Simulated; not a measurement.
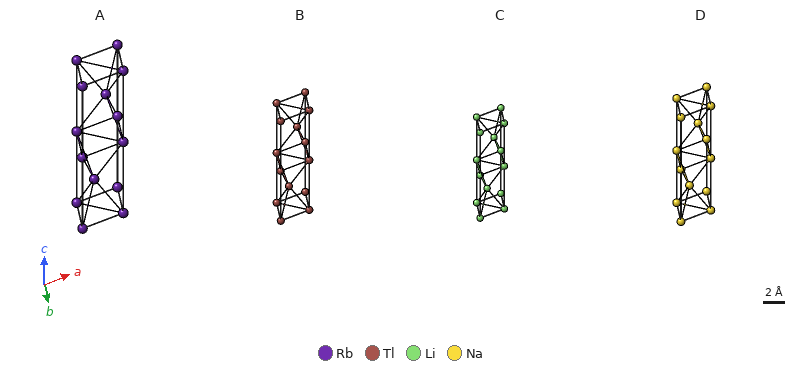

One structure type (space group P6_3/mmc for the parent) with different elements on its sites, each relaxed in cell and atoms to zero pressure (within 0.1 GPa). A ball-and-stick model of the cell of the calculation, seen from a free direction.

Level of theory: DFT PBE+D3(BJ), scalar-relativistic, plane waves, PAW. Settings: plane-wave cutoff 420 eV; occupations gaussian; smearing width 0.1 eV; no spin polarisation. The k-mesh is chosen for each cell (12×12×4, 18×18×6).

Give the formulas, and rank the crystals by volume per atom, smallest first.

C = Li (18.3 Å³), B = Tl (29.4 Å³), D = Na (33.8 Å³), A = Rb (85.7 Å³).

Cost: 4 of the runs behind this (PBE+D3(BJ) cell relaxation; inputs of 4 atoms) needed 11 to 55 s of wall time each, on one thread of Arm Neoverse V1 or Arm Neoverse V2. The hosts were shared, and the program was a development build.
